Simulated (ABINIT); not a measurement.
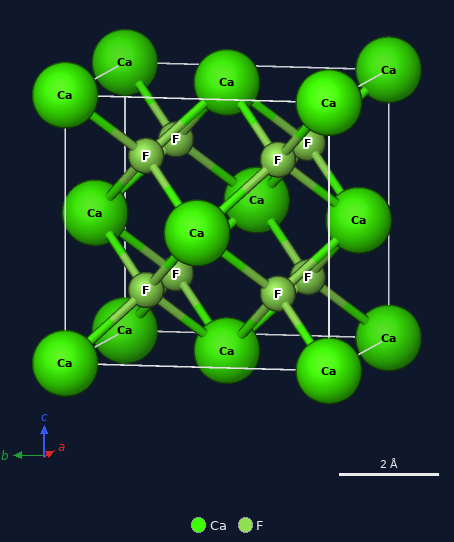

**Figure 1.** The structure (ball-and-stick view of the cell 4 times as large as that of the calculation, set on its symmetry axes, seen at an oblique angle).

Single-point calculation of CaF2 (part 1 of 2)

- system: CaF2 (Fm-3m, 3 atoms in the cell)
- method: Kohn-Sham DFT of a periodic cell, PBE, JTH PAW PBE v2.0, no spin polarisation (ABINIT 10.8.3)

The structure derives from an entry of the Crystallography Open Database.

What the program printed
```
.Version 10.8.3 of ABINIT
 Symmetries : space group Fm -3 m (#225); Bravais cF (face-center cubic)
================================================================================
 Values of the parameters that define the memory need of the present run
     intxc =       0    ionmov =       0      iscf =      17    lmnmax =      18
     lnmax =       6     mgfft =      32  mpssoang =       3    mqgrid =    3001
     natom =       3  nloc_mem =       2    nspden =       1   nspinor =       1
    nsppol =       1      nsym =      48    n1xccc =       1    ntypat =       2
    occopt =       3   xclevel =       2
       mpw =        1459          nfft =       32768          nkpt =          10
 PAW method is used; the additional fine FFT grid is defined by:
   mgfftf=        48    nfftf =    110592
================================================================================
================================================================================

--------------------------------------------------------------------------------
------------- Echo of variables that govern the present computation ------------
--------------------------------------------------------------------------------
 -outvars: echo values of preprocessed input variables --------
            acell      1.8897261259E+00  1.8897261259E+00  1.8897261259E+00 Bohr
              amu      4.00780000E+01  1.89984032E+01
             ecut      2.30000000E+01 Hartree
              ixc          11
         kptrlatt        5    0    0      0    5    0      0    0    5
          kptrlen      3.64926641E+01
            natom           3
            nband          16
            ngfft          32      32      32
          ngfftdg          48      48      48
             nkpt          10
            nstep         100
             nsym          48
           ntypat           2
           occopt           3
        pawecutdg      4.50000000E+01 Hartree
         pawxcdev           0
           prtden           0
        prtebands           0
           prteig           0
           prtvol           2
            prtwf           0
            rprim      0.0000000000E+00  2.7310000000E+00  2.7310000000E+00
                       2.7310000000E+00  0.0000000000E+00  2.7310000000E+00
                       2.7310000000E+00  2.7310000000E+00  0.0000000000E+00
          spgroup         225
           tolvrs      1.00000000E-09
           tsmear      1.83747000E-03 Hartree
            typat      1  2  2
           useylm           1
           xangst      0.0000000000E+00  0.0000000000E+00  0.0000000000E+00
                       4.0965000000E+00  4.0965000000E+00  4.0965000000E+00
                       1.3655000000E+00  1.3655000000E+00  1.3655000000E+00
            xcart      0.0000000000E+00  0.0000000000E+00  0.0000000000E+00
                       7.7412630748E+00  7.7412630748E+00  7.7412630748E+00
                       2.5804210249E+00  2.5804210249E+00  2.5804210249E+00
             xred      0.0000000000E+00  0.0000000000E+00  0.0000000000E+00
                       7.5000000000E-01  7.5000000000E-01  7.5000000000E-01
                       2.5000000000E-01  2.5000000000E-01  2.5000000000E-01
            znucl       20.00000    9.00000

================================================================================

 chkinp: Checking input parameters for consistency.

================================================================================
== DATASET  1 ==================================================================

--- !DatasetInfo
iteration_state: {dtset: 1, }
dimensions: {natom: 3, nkpt: 10, mband: 16, nsppol: 1, nspinor: 1, nspden: 1, mpw: 1459, }
cutoff_energies: {ecut:  23.0, pawecutdg:  45.0, }
electrons: {nelect:   2.40000000E+01, charge:   0.00000000E+00, occopt:   3.00000000E+00, tsmear:   1.83747000E-03, }
meta: {optdriver: 0, ionmov: 0, optcell: 0, iscf: 17, paral_kgb: 0, }
...

 Exchange-correlation functional for the present dataset will be:
  GGA: Perdew-Burke-Ernzerhof functional - ixc=11
  J.P.Perdew, K.Burke, M.Ernzerhof, PRL 77, 3865 (1996)

 Real(R)+Recip(G) space primitive vectors, cartesian coordinates (Bohr,Bohr^-1):
 R(1)=  0.0000000  5.1608420  5.1608420  G(1)= -0.0968834  0.0968834  0.0968834
 R(2)=  5.1608420  0.0000000  5.1608420  G(2)=  0.0968834 -0.0968834  0.0968834
 R(3)=  5.1608420  5.1608420  0.0000000  G(3)=  0.0968834  0.0968834 -0.0968834
 Unit cell volume ucvol=  2.7491073E+02 bohr^3
 Angles (23,13,12)=  6.00000000E+01  6.00000000E+01  6.00000000E+01 degrees

 Coarse grid specifications (used for wave-functions):

 getcut: wavevector=  0.0000  0.0000  0.0000  ngfft=  32  32  32
         ecut(hartree)=     23.000   => boxcut(ratio)=   2.03089

 Fine grid specifications (used for densities):

 getcut: wavevector=  0.0000  0.0000  0.0000  ngfft=  48  48  48
         ecut(hartree)=     45.000   => boxcut(ratio)=   2.17788

--- Pseudopotential description ------------------------------------------------
- pspini: atom type   1  psp file is ./Ca.GGA_PBE-JTH.xml
 Pseudopotential format is: paw10
 basis_size (lnmax)=  6 (lmn_size= 18), orbitals=   0   0   1   1   2   2
 Spheres core radius: rc_sph= 1.91415326
 Shapefunction is SIN type: shapef(r)=[sin(pi*r/rshp)/(pi*r/rshp)]**2
 Radius for shape functions =  1.70813664
 Compensation charge density is not taken into account in XC energy/potential

- pspini: atom type   2  psp file is ./F.GGA_PBE-JTH.xml
 Pseudopotential format is: paw10
 basis_size (lnmax)=  4 (lmn_size=  8), orbitals=   0   0   1   1
 Spheres core radius: rc_sph= 1.40288605
 Shapefunction is SIN type: shapef(r)=[sin(pi*r/rshp)/(pi*r/rshp)]**2
 Radius for shape functions =  1.20455331
 Compensation charge density is not taken into account in XC energy/potential

   6.63721049E+02                                ecore*ucvol(ha*bohr**3)
--------------------------------------------------------------------------------

================================================================================

--- !BeginCycle
iteration_state: {dtset: 1, }
solver: {iscf: 17, nstep: 100, nline: 4, wfoptalg: 10, }
tolerances: {tolvrs: 1.00E-09, }
...

     iter   Etot(hartree)      deltaE(h)  residm     nres2
 ETOT  1  -86.096131756904    -8.610E+01 5.946E-02 2.282E+01
 ETOT  2  -86.096746550808    -6.148E-04 1.257E-02 1.136E+01
 ETOT  3  -86.089789334057     6.957E-03 1.976E-03 7.945E-01
 ETOT  4  -86.090781794669    -9.925E-04 3.595E-03 3.785E-02
 ETOT  5  -86.091044151327    -2.624E-04 2.080E-03 5.872E-03
 ETOT  6  -86.091133406159    -8.925E-05 2.660E-03 4.012E-04
 ETOT  7  -86.091147023161    -1.362E-05 9.672E-04 1.052E-04
 ETOT  8  -86.091147065188    -4.203E-08 9.663E-04 5.017E-06
 ETOT  9  -86.091147074605    -9.417E-09 3.082E-04 3.027E-07
 ETOT 10  -86.091147074481     1.241E-10 2.937E-04 6.861E-09
 ETOT 11  -86.091147074493    -1.161E-11 1.304E-04 1.657E-10

 At SCF step   11       nres2   =  1.66E-10 < tolvrs=  1.00E-09 =>converged.

 Cartesian components of stress tensor (hartree/bohr^3)
  sigma(1 1)= -6.67083430E-05  sigma(3 2)=  0.00000000E+00
  sigma(2 2)= -6.67083430E-05  sigma(3 1)=  0.00000000E+00
  sigma(3 3)= -6.67083430E-05  sigma(2 1)=  0.00000000E+00

--- !ResultsGS
iteration_state: {dtset: 1, }
comment   : Summary of ground state results
lattice_vectors:
- [  0.0000000,   5.1608420,   5.1608420, ]
- [  5.1608420,   0.0000000,   5.1608420, ]
- [  5.1608420,   5.1608420,   0.0000000, ]
lattice_lengths: [   7.29853,    7.29853,    7.29853, ]
lattice_angles: [ 60.000,  60.000,  60.000, ] # degrees, (23, 13, 12)
lattice_volume:   2.7491073E+02
convergence: {deltae: -1.161E-11, res2:  1.657E-10, residm:  1.304E-04, diffor: null, }
etotal    :  -8.60911471E+01
entropy   :   0.00000000E+00
fermie    :   1.44092752E-01
cartesian_stress_tensor: # hartree/bohr^3
- [ -6.67083430E-05,   0.00000000E+00,   0.00000000E+00, ]
- [  0.00000000E+00,  -6.67083430E-05,   0.00000000E+00, ]
- [  0.00000000E+00,   0.00000000E+00,  -6.67083430E-05, ]
pressure_GPa:   1.9626E+00
xred      :
- [  0.0000E+00,   0.0000E+00,   0.0000E+00, Ca]
- [  7.5000E-01,   7.5000E-01,   7.5000E-01,  F]
- [  2.5000E-01,   2.5000E-01,   2.5000E-01,  F]
cartesian_forces: # hartree/bohr
- [ -2.37774563E-31,   3.39677947E-32,   2.37774563E-31, ]
- [  3.73645742E-31,  -1.69838974E-31,   3.39677947E-32, ]
- [ -1.35871179E-31,   1.35871179E-31,  -2.71742358E-31, ]
force_length_stats: {min:   3.32815059E-31, max:   4.11837624E-31, mean:   3.60875991E-31, }
...

 Integrated electronic density in atomic spheres:
 ------------------------------------------------
 Atom  Sphere_radius  Integrated_density
    1        1.91415          7.40955009
    2        1.40289          5.71347679
    3        1.40289          5.71347679

================================================================================

 ----iterations are completed or convergence reached----
```

Command: `abinit run.abi > log 2>&1`.
